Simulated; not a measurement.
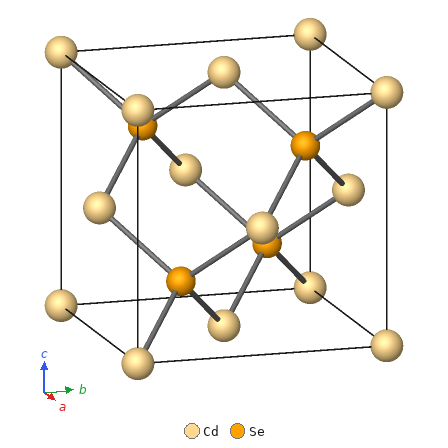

System: CdSe, space group F-43m (No. 216). The picture shows the conventional cell.

Input of the run:
```
crystal:
  lattice:
    - [0.0, 3.0978657033, 3.0978657033]
    - [3.0978657033, 0.0, 3.0978657033]
    - [3.0978657033, 3.0978657033, 0.0]
  atoms:
    - { symbol: Cd, position: [0.0, 0.0, 0.0] }
    - { symbol: Se, position: [0.25, 0.25, 0.25] }
basis:
  ecutwfc: 420
kpoints:
  mp_grid: { grid: [12, 12, 12] }
hamiltonian:
  xc: pbe
scf:
  occupations: { method: fixed }
output:
  eigenvalues: true
phonons:
  method: dfpt
  dielectric: true
  rigid_motions: translations
  eigenvectors: true
```

Command:
```bash
dft run input.yaml --threads 1 --pin off --max-ram 2560MiB --backend cpu --events-out ev --progress --plain --runs-dir out
```

How it was computed, with an electronic-structure code: optical phonons of an insulator on the approach to the zone centre along x, y and z with the field of polar modes, imaginary frequencies are negative; plane waves with PAW datasets. Level: PBE, no spin polarisation.

wave cutoff 420 eV; k mesh 12×12×12; occupations fixed; pressure 0 GPa.

What does the calculation give for the polar optical modes, transverse and longitudinal, approaching the zone centre along x?

The transverse (TO, twofold) lines lie at 154.5 and the longitudinal (LO) ones at 189.0 cm⁻¹, the same along x, y and z by the cubic symmetry.

```json
{"at": "x", "frequency (cm⁻¹)": "154.5", "degeneracy": "2", "dipole strength ((D/Å)²/amu)": "5.34"}
{"at": "x", "frequency (cm⁻¹)": "189.0", "degeneracy": "1", "dipole strength ((D/Å)²/amu)": "2.67"}
```

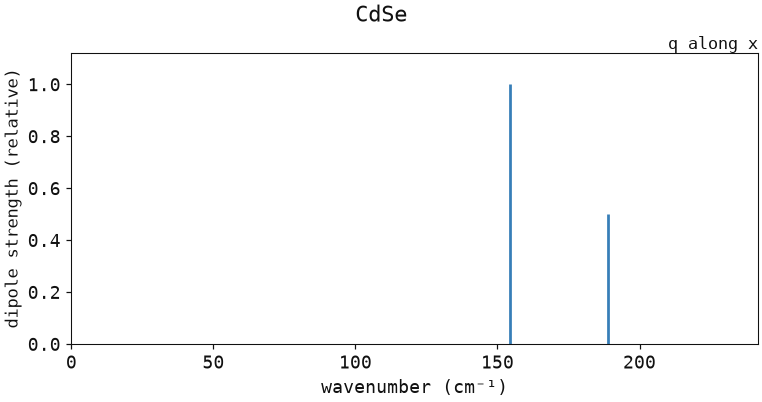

The spectrum is scaled to its strongest line.

Keep in mind: a crossing between the sampled k points may be missed; response not fully shown to be converged on the k mesh.

Timing: the PBE phonon run behind this took 3.3 min of wall time on one thread of Intel Xeon Platinum 8488C (Sapphire Rapids), with a peak memory of 1.5 GiB. The host was shared with other jobs. The program was a development build.
